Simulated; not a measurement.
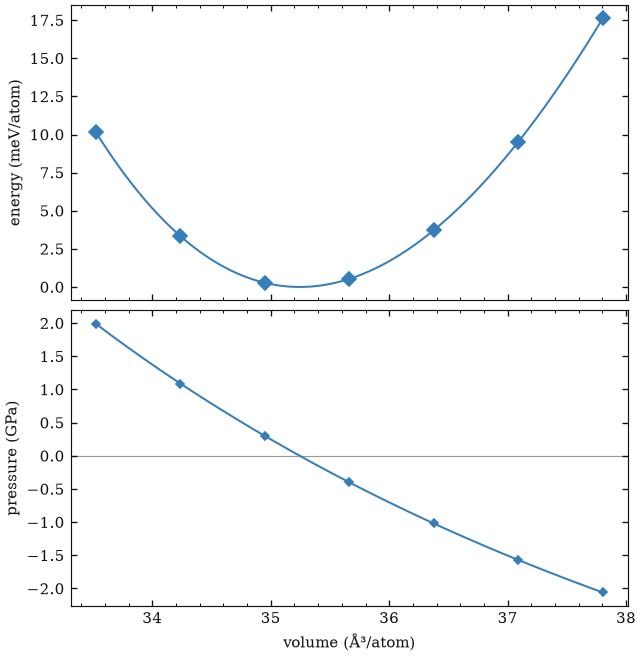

Plotted: energy and pressure against volume for CdI₂, space group P-3m1 (No. 164).

Cell as given: a = 4.244 Å, b = 4.244 Å, c = 6.859 Å, α = 90.00°, β = 90.00°, γ = 120.00°; 3 atoms.

Calculation: plane-wave DFT, no spin polarisation; energies at scaled volumes of the given cell, shape and fractions fixed, counted from the fit's minimum, third-order Birch-Murnaghan fit. Level: PBEsol.

```csv
setting,value
k mesh,7×7×4
occupations,Fermi–Dirac
smearing width,0.05 eV
potentials,built-in PAW
wave cutoff,420 eV
density cutoff,1680 eV
```

Give the values behind the plot as a table.

| volume (Å³/atom) | energy (meV/atom) | pressure (GPa) |
| --- | --- | --- |
| 33.52 | 10.15 | 1.99 |
| 34.24 | 3.34 | 1.09 |
| 34.95 | 0.27 | 0.30 |
| 35.66 | 0.53 | −0.40 |
| 36.38 | 3.73 | −1.02 |
| 37.09 | 9.52 | −1.57 |
| 37.80 | 17.62 | −2.06 |

Note: the atomic fractions, and in a volume scan the shape, are frozen while scaling, which makes layered, chain and framework solids too stiff.

Time and hardware: the PBEsol equation of state behind this (3 atoms in its input) needed 27 s of wall time on 2 threads of Intel Xeon at 2.7 GHz. The host was shared, and the program was a development build.
